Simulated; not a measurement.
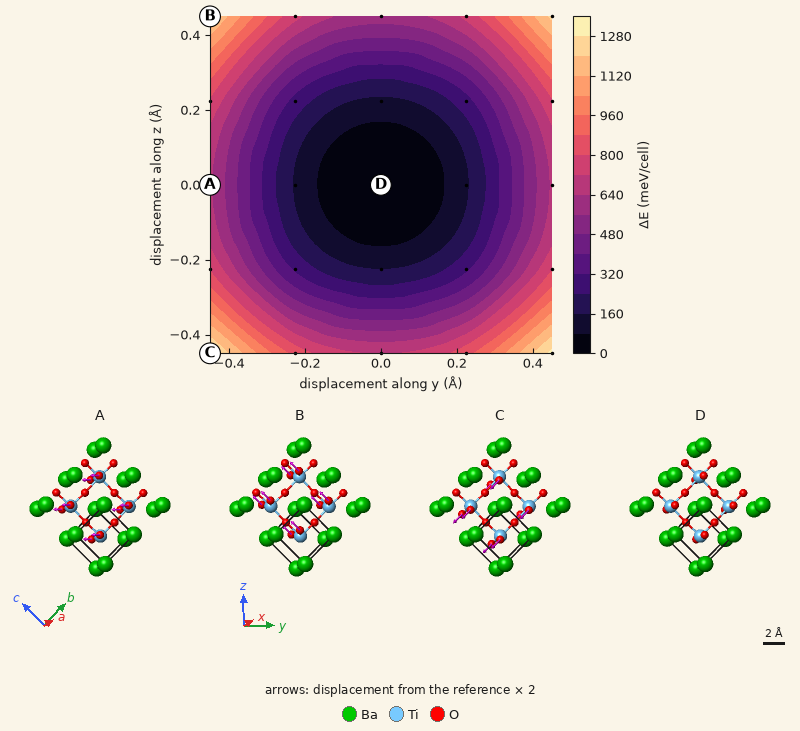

Crystalline BaTiO3 (Amm2): an O atom (one in each cell of 5 atoms) is moved over the plane of the Cartesian directions y and z, all else fixed. The map is interpolated between the computed points (dots). The lettered frames are marked on it. The picture is a ball-and-stick view of the cell of the calculation, repeated 1 × 2 × 2 with one cell outlined, seen nearly along the normal of the scanned plane, with a slight tilt. Purple arrows: displacements from the reference.

The calculation used DFT r2SCAN+U, scalar-relativistic, plane waves, PAW. Settings: plane-wave cutoff 500 eV; k-point mesh 6 × 6 × 6; occupations gaussian; smearing width 0.05 eV; U Ti 4.0 eV; no spin polarisation. Energies (free energies at the smearing named) are counted from the relaxed crystal.

> What does the map show?

In pairs of (displacement along y (Å); displacement along z (Å)): the lowest computed point lies at (0.000, 0.000) (0 meV/cell), the highest at (−0.450, −0.450), (0.450, −0.450) (1302 meV/cell).  Over the ranges scanned the energy rises by about as much along both axes. The frames lie at A (−0.450, 0.000): 650 meV/cell, B (−0.450, 0.450): 1218 meV/cell, C (−0.450, −0.450): 1302 meV/cell, D (0.000, 0.000): 0 meV/cell.

The computed points:

Rows: displacement along y (Å); columns: displacement along z (Å); values in meV/cell.

```tsv
	−0.450	−0.225	0.000	0.225	0.450
−0.450	1302	792	650	789	1218
−0.225	850	304	149	292	742
0.000	715	158	0	144	599
0.225	850	304	149	292	742
0.450	1302	792	650	789	1218
```

Cost: 15 of the runs behind this (r2SCAN+U single point; inputs of 5 atoms) needed 5.1 to 63 s of wall time each (median 8.2 s), on 1 to 2 threads of AMD EPYC 9R45 (Zen 5) or Intel Xeon at 2.5 GHz (Skylake/Cascade Lake). Launch command of the longest: `dft run input.yaml --threads 1 --pin off --max-ram 2560MiB --backend cpu --events-out ev --progress --plain --runs-dir out`. The hosts were shared with other jobs. The program was a development build.
